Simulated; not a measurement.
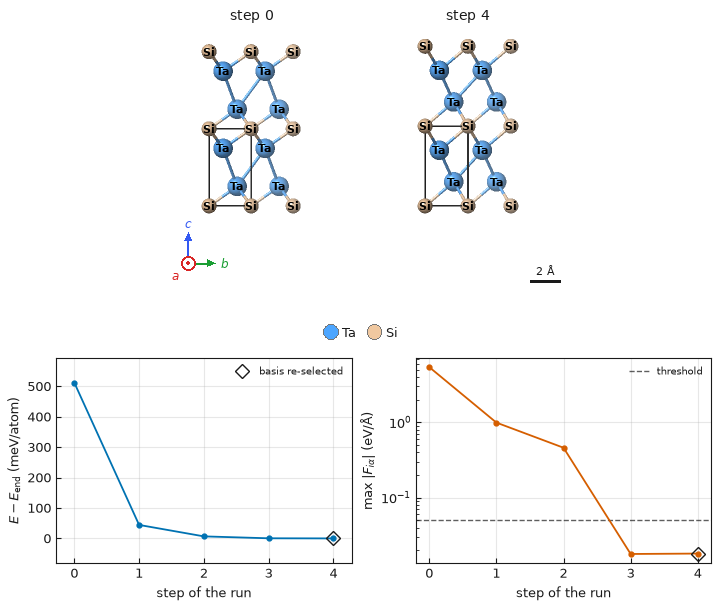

First and last geometry of a relaxation of solid Ta₂Si (a generated structure, set up in P-3m1) (coarse preliminary run), with the history of the run. Style: ball-and-stick. Shown: the cell of the calculation, repeated 1 × 2 × 2 with one cell outlined, along the a axis.

Case: C → Si on all its sites, cell and atoms relaxed.

Level of theory: DFT r2SCAN, scalar-relativistic, plane waves, PAW.

The input:
```yaml
crystal:
  lattice:
    - [3.2862965842, 0.0, 0.0]
    - [-1.6431482921, 2.8460163263, 0.0]
    - [0.0, 0.0, 5.2221869224]
  atoms:
    - { symbol: Ta, position: [0.3333333333, 0.6666666667, 0.2535635792] }
    - { symbol: Ta, position: [0.6666666667, 0.3333333333, 0.7464364208] }
    - { symbol: Si, position: [0.0, 0.0, 0.0] }
basis:
  ecutwfc: 500
kpoints:
  mp_grid: { grid: [6, 6, 4] }
hamiltonian:
  xc: r2scan
scf:
  occupations: { method: gaussian, width: 0.1 }
output:
  forces: true
  stress: true
  eigenvalues: true
relax:
  adjacent_minimum: "off"
  f_tol: 0.05
  max_steps: 60
  cell: { stress_tol: 0.5 }
```

Launched with:
```bash
dft run input.yaml --threads 2 --pin off --max-ram 5120MiB --backend cpu --events-out ev --progress --plain --runs-dir out
```

What do the curves and the structures tell?

Answer. It converged. The largest moves relative to the cell, 0.27 Å, are those of Ta1 and Ta2. Ta2 goes along −c. Si stays in place. The drawn cell changes as follows: a = b 3.286 → 3.354 Å (+2.1 %), c 5.222 → 5.405 Å (+3.5 %); the volume changes by +7.8 %. Near-neighbour distances that change, for instance: Ta1–Ta2 3.258 → 3.802 Å, Ta1–Ta2 (another image) 3.198 → 2.881 Å, Ta1–Si3 2.314 → 2.535 Å, Ta1–Ta1 3.286 → 3.354 Å. Bond angles that change, for instance: Ta2–Ta1–Si3 161.3° → 172.4°, Ta2–Ta1–Ta2 61.8° → 71.2°, Ta1–Si3–Ta2 89.5° → 97.2°. The space group stays P-3m1 (No. 164). Over 3 accepted moves (4 points after the start) the energy falls by 512 meV per atom. Largest force component: 5.4 eV/Å at the start, 0.018 eV/Å at the end. The pressure goes from 31.03 to 0.00 GPa. At 1 point the geometry stayed and the basis and grid were re-selected for the new cell (energy shift of 0.4 meV per atom at most each time).
